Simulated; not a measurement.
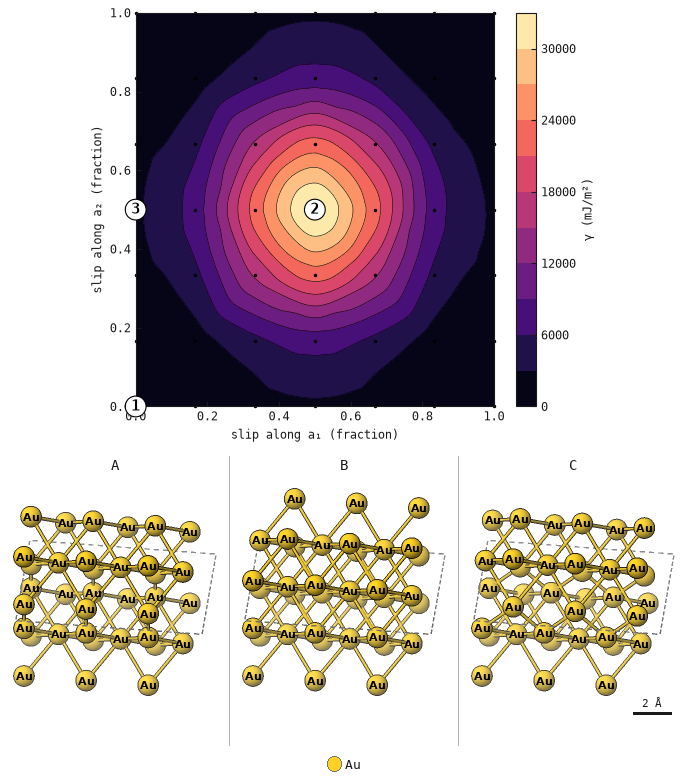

Crystalline Au (Im-3m): the crystal above a cut along the (0 0 1) plane of the conventional cell (between a plane of Au below and one of Au above, 1.66 Å apart) is slid rigidly over the whole in-plane cell (a gamma surface). One cut stands in each cell, which starts 9.9 Å high; nothing is relaxed, and the dashed outline marks the cut. The map is interpolated between the computed points (dots). The frames are shuffled; each belongs to one numbered point. The picture is a ball-and-stick view of the layers on both sides of the cut, seen obliquely from above.

These are results of DFT PBEsol, scalar-relativistic, plane waves, PAW, not measurements. (plane-wave cutoff 420 eV; k-point mesh 14 × 14 × 5; occupations gaussian; smearing width 0.15 eV; no spin polarisation). Energies (free energies at the smearing named) are counted from the cell as listed in its source, which wasn't relaxed.

> Which frame belongs to which numbered point?

Point 1 is frame B, at (0.000, 0.000) and 0 mJ/m²; 2 is frame A, at (0.500, 0.500) and 32550 mJ/m²; 3 is frame C, at (0.000, 0.500) and 2397 mJ/m². The corners are the perfect crystal. The highest computed fault energy is 32550 mJ/m² at (0.50, 0.50), and the lowest away from the corners 444 mJ/m² at (0.00, 0.17). Relaxation across the fault would lower these values.

Run times: 10 of the runs behind this (PBEsol single point; inputs of 6 atoms) took 22 to 90 s of wall time each (median 63 s), on 2 threads of Intel Xeon Platinum 8488C (Sapphire Rapids). Launch command: `dft run input.yaml --threads 2 --pin off --max-ram 5120MiB --backend cpu --events-out ev --progress --plain --runs-dir out`. The hosts were shared, and the program was a development build.
